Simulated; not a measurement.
Run report: Sn₃₂HO₃₁, geometry relaxation (part 3 of 3)

Continued. System: Sn₃₂HO₃₁ (defect cell, 64 atoms in the cell). Method: DFT PBE, scalar-relativistic, plane waves, PAW, spin-polarised; cutoff 420 eV, 1×1×1 k-mesh, Gaussian smearing of 0.05 eV, collinear spins. The structure derives from an entry of the Crystallography Open Database.

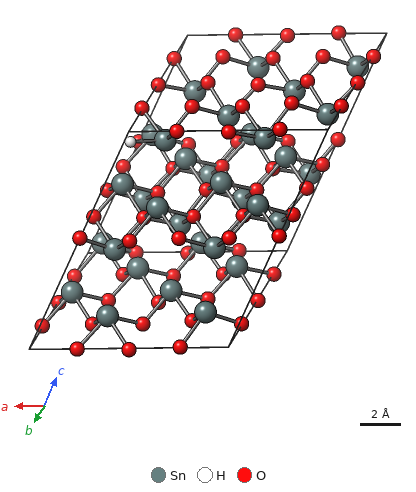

**Figure 1.** The geometry at step 9 of the log (ball-and-stick view of the cell of the calculation, seen at an oblique angle).

## The program's output, continued
```
relax step   9: F+E_penalty+E_count = -210380.99942183 eV  Δ(F+E_penalty+E_count) = -8.758e-3 eV  max|allowed force component| = 2.750e-2 eV/Å  Δτ_max = 0.0558 Å  (15 SCF iters, accepted)
SCF converged after 15 iterations
Magnetization: -0.0010 μB (317.4995 up, 317.5005 down)
Absolute magnetization: 0.0011 μB (∫|ρ↑−ρ↓|, with the PAW one-centre terms)
Spin contamination: 0.0000 ħ² per cell (⟨S²⟩ above its minimum at these occupations)
Per-site moments (μB) at R_I (Å): [(-2.955241543382898e-6, 0.9099615976214478), (-2.9735279368528297e-6, 0.8902327158099227), (-2.954625072783013e-6, 0.9101016744893574), (-2.9391334697808154e-6, 0.9177783899260075), (-2.52784462338506e-6, 0.9093954921897709), (-2.984141219573542e-6, 0.904648901533151), (-3.035294151229916e-6, 0.9185111922160765), (-2.997646735166415e-6, 0.9183010809850545), (-3.0075094282872567e-6, 0.9183681583995684), (-2.548018524878963e-6, 0.9097037678353587), (-2.9848065949052713e-6, 0.904452025322448), (-3.0415307547531156e-6, 0.9188061994438916), (-2.9702318824861353e-6, 0.9179024200664825), (-3.106676968637364e-6, 0.9100029595097314), (-2.9789455993278266e-6, 0.8901322334819111), (-3.0969342853679288e-6, 0.9098328288886465), (-3.041242553068497e-6, 0.9121726390850653), (-3.0268195468043407e-6, 0.9116015754676114), (-3.020519479464974e-6, 0.9183343080632175), (-2.9397347725954404e-6, 0.9184375059374478), (-2.0886607512049905e-6, 0.8364379864262182), (-3.140623522378313e-6, 0.9175530246005986), (-3.3514259360399396e-6, 0.9158414397063762), (-2.7022658769578857e-6, 0.9136771033616886), (-3.1471658230917785e-6, 0.9177156387317502), (-3.347369591318979e-6, 0.9151679110049037), (-2.682800822712944e-6, 0.9133876484634228), (-2.1002243559502123e-6, 0.8373469837383998), (-2.934203560576817e-6, 0.9177583892028559), (-3.007878460641166e-6, 0.9182628900373659), (-3.026842808008739e-6, 0.9127714093780663), (-3.0139855618894328e-6, 0.9130276112082549), (9.547843618630782e-8, 0.8364379864262182), (1.164814806187934e-6, 0.9098328288886465), (1.0570313272766122e-6, 0.9097037678353587), (1.2350792580250552e-6, 0.9177583892028559), (4.942336905137339e-7, 0.9152465098462041), (1.2443546430342216e-6, 0.9182628900373659), (1.0576014825246102e-6, 0.9093954921897709), (1.1477385624326506e-6, 0.8902327158099227), (1.157589939030122e-6, 0.9100029595097314), (9.339345934704488e-7, 0.910283775208407), (1.1061804400746974e-6, 0.9175530246005986), (1.3564169094070301e-6, 0.9151679110049037), (1.1970868637862137e-6, 0.9133876484634228), (9.368807668542806e-7, 0.9105771707526052), (1.1515392540091941e-6, 0.8901322334819111), (5.760820921182286e-7, 0.915513213789208), (-2.2799895480683005e-6, 0.9150265480318487), (-1.9312431499875866e-6, 0.9183243596400158), (-2.286944028322048e-6, 0.9116015754676114), (-2.0810355511265035e-6, 0.9167605855365332), (-2.2788722977138354e-6, 0.9121726390850653), (-2.074210201659725e-6, 0.9163755487723589), (-2.300688817500361e-6, 0.9149597302358702), (-1.9188596463385856e-6, 0.9179469831756728), (-1.8719309920785723e-6, 0.919996333995757), (-2.2200301210654835e-6, 0.9130276112082549), (-1.991186702650207e-6, 0.9190358293110378), (-1.992697939521996e-6, 0.9206987962023413), (-2.007266584067233e-6, 0.9192211102530762), (-1.9844012675924958e-6, 0.9205000151201223), (-1.8801996823423382e-6, 0.9199844005275197), (-2.2187092386182437e-6, 0.9127714093780663)]
Free energy (F): -210380.999422 eV
Harris-Foulkes:  -210380.999422 eV  (|F-HF|=5.82e-11)
Internal energy: -210380.971209 eV  (E = F + TS)
E sigma→0 (E₀):  -210380.985315 eV
Entropy (-TS):   -0.028213 eV (-0.441 meV/atom)
Fermi energy:    9.806643 eV
--- Per-component energies (eV) ---
  E_band       = -2955.014358
  E_kinetic    = 11409.296465
  E_local      = -41577.740538  (includes V_loc(G=0)·N_el)
  E_nonlocal   = 466.074970
  E_hartree    = 22615.022273
  E_xc         = -14538.267209
  E_vxc        = -6002.462592  (∫ρ·V_xc dr)
  E_paw        = -137267.989161  (= ΣΔE_a)
  E_vpaw       = -12480.301140  (= ΣTr[D̂ρ^β])
  E_aug_tail   = 0.073270  (compensation charges beyond the density's cutoff)
  E_ewald      = -51487.441280
  E_smearing   = -0.028213  (= −TS)
  E_closure    = 0.000000  (closes the sum)
  Σ components = -210380.999422   (vs F -210380.999422, Δ=0.00e0)
--- Forces (eV/Å), atoms counted from 1 ---
  atom   1  Sn    -0.00050757    -0.00205243    -0.00932179
  atom   2  Sn    -0.02204050     0.00119512     0.00168869
  atom   3  Sn    -0.00033721     0.00438868    -0.01358217
  atom   4  Sn     0.00358065    -0.00270253    -0.01038854
  atom   5  Sn     0.00891966     0.00291402    -0.00116354
  atom   6  Sn     0.00520929     0.00236807    -0.01186381
  atom   7  Sn    -0.00237978    -0.00116935    -0.00169709
  atom   8  Sn    -0.00138385     0.00227351    -0.00486523
  atom   9  Sn     0.00212213    -0.00550748    -0.00621720
  atom  10  Sn    -0.00670773     0.00227385    -0.00175787
  atom  11  Sn    -0.00695337     0.00168249    -0.00495761
  atom  12  Sn     0.00299223    -0.00055911    -0.00065835
  atom  13  Sn    -0.00219450     0.00188301    -0.01137426
  atom  14  Sn    -0.00283639     0.00127430    -0.00689582
  atom  15  Sn     0.02750450     0.00025048    -0.00412417
  atom  16  Sn    -0.00206926    -0.00295346    -0.00762315
  atom  17  Sn     0.00275350     0.00137482     0.00882446
  atom  18  Sn     0.00037777     0.00092775    -0.00112571
  atom  19  Sn    -0.00424579     0.00609138     0.00728645
  atom  20  Sn    -0.00271273    -0.00527728     0.00368902
  atom  21  Sn    -0.00290095     0.00959989     0.01305578
  atom  22  Sn     0.00454573     0.00475415     0.00694036
  atom  23  Sn    -0.00338519    -0.00309702    -0.00130991
  atom  24  Sn     0.00113303    -0.00794912     0.00365362
  atom  25  Sn     0.00055634    -0.00376546     0.00710133
  atom  26  Sn    -0.00247302     0.00420429     0.00307158
  atom  27  Sn     0.00099751     0.00621153    -0.00122113
  atom  28  Sn    -0.00373023    -0.00629670     0.01632273
  atom  29  Sn     0.00495479     0.00233332     0.00574714
  atom  30  Sn     0.00200522    -0.00313987     0.00997012
  atom  31  Sn     0.00034636    -0.00210174     0.00888363
  atom  32  Sn     0.00013937    -0.00274470     0.00658199
  atom  33  H     -0.00524880    -0.00270290    -0.02321787
  atom  34  O      0.00348299    -0.00537270     0.01221381
  atom  35  O      0.00246232    -0.00069245     0.01198360
  atom  36  O     -0.00116835     0.00050608    -0.00712701
  atom  37  O     -0.00068610    -0.00407729    -0.02096480
  atom  38  O     -0.00150460    -0.00169927    -0.00556619
  atom  39  O     -0.00600829     0.00179402     0.01547276
  atom  40  O     -0.01732811    -0.00364235     0.01108379
  atom  41  O     -0.00171024     0.00284320     0.01230794
  atom  42  O     -0.00031694    -0.02200246     0.00794507
  atom  43  O      0.00111495    -0.00301233    -0.01888121
  atom  44  O     -0.00034688    -0.00171539    -0.00533988
  atom  45  O     -0.00244412    -0.00100214    -0.00579248
  atom  46  O      0.00248796     0.02439744     0.00457916
  atom  47  O      0.01689952     0.00332418     0.00946717
  atom  48  O     -0.00064129    -0.00141276    -0.02403724
  atom  49  O     -0.00451914     0.02065052     0.00764276
  atom  50  O      0.00397694    -0.00072391    -0.00069090
  atom  51  O      0.00125485    -0.00378229     0.00651686
  atom  52  O     -0.00130160    -0.01902775     0.00783545
  atom  53  O     -0.00293933     0.00021144     0.00428472
  atom  54  O      0.00355647     0.02029985     0.00117623
  atom  55  O      0.00690692    -0.01688335     0.00178420
  atom  56  O     -0.00086583     0.00145747    -0.00227595
  atom  57  O     -0.00375606    -0.00208436    -0.00159430
  atom  58  O     -0.00089459     0.00196219     0.00378431
  atom  59  O     -0.00309964    -0.00259150    -0.00492375
  atom  60  O      0.00103471     0.00151144    -0.00395203
  atom  61  O      0.00229059     0.00374966    -0.00268860
  atom  62  O      0.00256759    -0.00394949    -0.00272559
  atom  63  O      0.00066644     0.00624731    -0.00113764
  atom  64  O      0.00480067     0.00073791     0.01016491
  max |Σ_I F_I| component: 3.19e-6 eV/Å
--- Relaxed structure (9 steps of the walk, 9 accepted, 0 SCFs on fresh bases) ---
  F+E_penalty+E_count = -210380.99942183 eV   max|allowed force component| = 2.750e-2 eV/Å
  atoms:
    - { symbol: Sn, position: [0.9328116780920425, 0.1844861555325764, 0.6243410045745175] }
    - { symbol: Sn, position: [0.9324159729177981, 0.20072661546838944, 0.13301624519823452] }
    - { symbol: Sn, position: [0.6921259861359871, 0.43987297704616557, 0.6245141614075291] }
    - { symbol: Sn, position: [0.93833850835612, 0.6867226529729122, 0.12341962474018414] }
    - { symbol: Sn, position: [0.43349637768675053, 0.19160986305411606, 0.6252373657481042] }
    - { symbol: Sn, position: [0.6805187588164276, 0.44266487368725776, 0.12354366716034194] }
    - { symbol: Sn, position: [0.9337000913779158, 0.6845065695930959, 0.61867225363753] }
    - { symbol: Sn, position: [0.436787880047548, 0.18551315753521397, 0.1231319549669792] }
    - { symbol: Sn, position: [0.6866159201976381, 0.9374930474839025, 0.12308168980607746] }
    - { symbol: Sn, position: [0.19225900180408684, 0.4334652204289182, 0.6251759403067666] }
    - { symbol: Sn, position: [0.4434270194231391, 0.680744106145549, 0.12351022028841217] }
    - { symbol: Sn, position: [0.6850447673704392, 0.9339074706499899, 0.6185549482324578] }
    - { symbol: Sn, position: [0.18538878769523373, 0.43685554272051447, 0.12334363429561969] }
    - { symbol: Sn, position: [0.4393087868882942, 0.6914761451244339, 0.6240675881631035] }
    - { symbol: Sn, position: [0.20147055494713145, 0.9326162009314507, 0.13356556191023913] }
    - { symbol: Sn, position: [0.18489586748088355, 0.9325462588846523, 0.6241392806406835] }
    - { symbol: Sn, position: [0.8195513912550815, 0.3125081951736962, 0.3798567834992032] }
    - { symbol: Sn, position: [0.5608915046641081, 0.06727728081923777, 0.3800054492584861] }
    - { symbol: Sn, position: [0.8100426142201569, 0.31369092807142174, 0.8785092741623812] }
    - { symbol: Sn, position: [0.5651082373721604, 0.06817433100443177, 0.8784050691943831] }
    - { symbol: Sn, position: [0.8108893134940917, 0.8105798742218183, 0.875257360130902] }
    - { symbol: Sn, position: [0.31986750387328444, 0.31898518795580183, 0.38007118383327354] }
    - { symbol: Sn, position: [0.5653598252018731, 0.5645571805976134, 0.8747552927450304] }
    - { symbol: Sn, position: [0.8134973763572978, 0.8129574391922368, 0.3741691504201139] }
    - { symbol: Sn, position: [0.06081894265344742, 0.06084760015156768, 0.3800369489929824] }
    - { symbol: Sn, position: [0.3097189114915625, 0.31016446109751356, 0.8747117946666352] }
    - { symbol: Sn, position: [0.5609003384613573, 0.5609411936610312, 0.37421161743141335] }
    - { symbol: Sn, position: [0.0647414383295305, 0.06490652893684379, 0.8751893048856161] }
    - { symbol: Sn, position: [0.31350304226715836, 0.8101621282272184, 0.8784574754446189] }
    - { symbol: Sn, position: [0.06881518981775753, 0.5652790780008757, 0.8785993097445224] }
    - { symbol: Sn, position: [0.31301343589946407, 0.8189930075401197, 0.3797258484994562] }
    - { symbol: Sn, position: [0.06680252554553737, 0.5605695316434176, 0.3797737934779585] }
    - { symbol: H, position: [-0.030360766037561607, -0.02981446206404093, -0.0603714948398331] }
    - { symbol: O, position: [0.0007395476541935952, 0.000449735361257142, 0.5111203096187709] }
    - { symbol: O, position: [0.009015437947016564, 0.500031352290249, 0.5091583160685285] }
    - { symbol: O, position: [0.49596450048729135, -0.004218106705311466, -0.008191140893892427] }
    - { symbol: O, position: [0.7481335278711206, 0.2477326812632071, 0.4956583364253559] }
    - { symbol: O, position: [-0.00407973214078, 0.49603085963273025, -0.008389943548391062] }
    - { symbol: O, position: [0.5002825321285993, 0.008903054935874372, 0.5089511041584486] }
    - { symbol: O, position: [0.7527173899227635, 0.2617383098313415, 0.01464674135603805] }
    - { symbol: O, position: [0.5107910042766841, 0.5106084156913251, 0.5113633824451109] }
    - { symbol: O, position: [0.7566181745335716, 0.7560176297914154, 0.005129415611173049] }
    - { symbol: O, position: [0.2442822927804645, 0.24381254518024914, 0.48787157360873523] }
    - { symbol: O, position: [0.4934417668445532, 0.49317725305529003, -0.0134088094192193] }
    - { symbol: O, position: [0.7443887610956879, 0.7442615713469479, 0.4887301011229864] }
    - { symbol: O, position: [0.2490573093323127, 0.24930496326595405, 0.00525756549951486] }
    - { symbol: O, position: [0.26258763774869665, 0.7532231157921174, 0.014993108350125614] }
    - { symbol: O, position: [0.24760507591182132, 0.7475205018381835, 0.49519680588036136] }
    - { symbol: O, position: [0.758141592419524, 0.00532838179565739, 0.0014843134447455803] }
    - { symbol: O, position: [0.0025447314809156074, 0.24861261891576475, 0.5065758175564907] }
    - { symbol: O, position: [0.743404143875036, -0.0021674657505230677, 0.49407946453560025] }
    - { symbol: O, position: [-0.004619462394654625, 0.2430389324455045, 0.0004046012146308335] }
    - { symbol: O, position: [0.7509299985692545, 0.4959874177748056, 0.4940235681954482] }
    - { symbol: O, position: [0.005721534677019467, 0.7580465457892883, 0.0007820945074908897] }
    - { symbol: O, position: [0.2435085726708894, -0.003649345444800989, 0.0016341985748224367] }
    - { symbol: O, position: [0.504830899269118, 0.2579157735786082, 0.5067623312035601] }
    - { symbol: O, position: [0.7502261535682547, 0.5040912550085338, 0.0024486284000259555] }
    - { symbol: O, position: [-0.0013095341479030798, 0.7437403023607052, 0.49546918757672664] }
    - { symbol: O, position: [0.24822598438306678, 0.0014536010117757736, 0.5053043019637439] }
    - { symbol: O, position: [0.49728683259968387, 0.2512859991414439, 0.0006003023537058765] }
    - { symbol: O, position: [0.2572266840653695, 0.5035437188268517, 0.5050406998741818] }
    - { symbol: O, position: [0.503716121689814, 0.7490240115427701, 0.0005464832456304611] }
    - { symbol: O, position: [0.2523720533888818, 0.49843912486452036, 0.002242705612842258] }
    - { symbol: O, position: [0.49676534278798984, 0.7514258198783201, 0.4952457594327834] }
--- Löwdin populations: 64 sites ---
  site symbol       q [e]    m [muB]
     0     Sn     13.1801    -0.0000
     1     Sn     13.2655    -0.0000
     2     Sn     13.1801    -0.0000
     3     Sn     13.1996    -0.0000
     4     Sn     13.1881    -0.0000
     5     Sn     13.1813    -0.0000
     6     Sn     13.1891    -0.0000
     7     Sn     13.1989    -0.0000
     8     Sn     13.1989    -0.0000
     9     Sn     13.1881    -0.0000
    10     Sn     13.1812    -0.0000
    11     Sn     13.1890    -0.0000
    12     Sn     13.1997    -0.0000
    13     Sn     13.1791    -0.0000
    14     Sn     13.2655    -0.0000
    15     Sn     13.1790    -0.0000
    16     Sn     13.1770    -0.0000
    17     Sn     13.1765    -0.0000
    18     Sn     13.1962    -0.0000
    19     Sn     13.1960    -0.0000
    20     Sn     13.2697    -0.0000
    21     Sn     13.1910    -0.0000
    22     Sn     13.1981    -0.0000
    23     Sn     13.1931    -0.0000
    24     Sn     13.1909    -0.0000
    25     Sn     13.1982    -0.0000
    26     Sn     13.1930    -0.0000
    27     Sn     13.2695    -0.0000
    28     Sn     13.1963    -0.0000
    29     Sn     13.1963    -0.0000
    30     Sn     13.1771    -0.0000
    31     Sn     13.1770    -0.0000
    32      H      1.1950    -0.0000
    33      O      6.7536     0.0000
    34      O      6.7544     0.0000
    35      O      6.7473     0.0000
    36      O      6.7454     0.0000
    37      O      6.7472     0.0000
    38      O      6.7544     0.0000
    39      O      6.7477     0.0000
    40      O      6.7536     0.0000
    41      O      6.7447     0.0000
    42      O      6.7527     0.0000
    43      O      6.7489     0.0000
    44      O      6.7523     0.0000
    45      O      6.7447     0.0000
    46      O      6.7477     0.0000
    47      O      6.7457     0.0000
    48      O      6.7486    -0.0000
    49      O      6.7516    -0.0000
    50      O      6.7529    -0.0000
    51      O      6.7487    -0.0000
    52      O      6.7528    -0.0000
    53      O      6.7487    -0.0000
    54      O      6.7485    -0.0000
    55      O      6.7516    -0.0000
    56      O      6.7525    -0.0000
    57      O      6.7528    -0.0000
    58      O      6.7515    -0.0000
    59      O      6.7525    -0.0000
    60      O      6.7515    -0.0000
    61      O      6.7525    -0.0000
    62      O      6.7525    -0.0000
    63      O      6.7528    -0.0000
  spilling = 0.003438 (of n_electrons = 635.000000)
settings of this run that can trade accuracy for cost: output.eigenvalues: false. Do not mix this run's numbers with those of runs without the same settings; the input reference describes each key
```

## Results in brief

- outcome: converged
- electrons treated: 635
- free energy: −210380.9994 eV
- Fermi energy: 9.807 eV
- net moment of the cell: 0.00 μB
- integrated absolute moment: 0.00 μB
- final volume: 1117.59 Å³
- largest force (length of the vector) at the end: 0.028 eV/Å
- hardware: 8 threads of Arm Neoverse N1, 98 GiB of memory available, shared host
- wall time: 5 min (CPU time 38 min)
- peak memory: 2.5 GiB

The electronic state found may not be the lowest one. Notes on the run: a screening estimate came out negative during mixing; starting moments were lost or changed. The k-point mesh may be coarse for a cell of this size, so the results may not be converged.
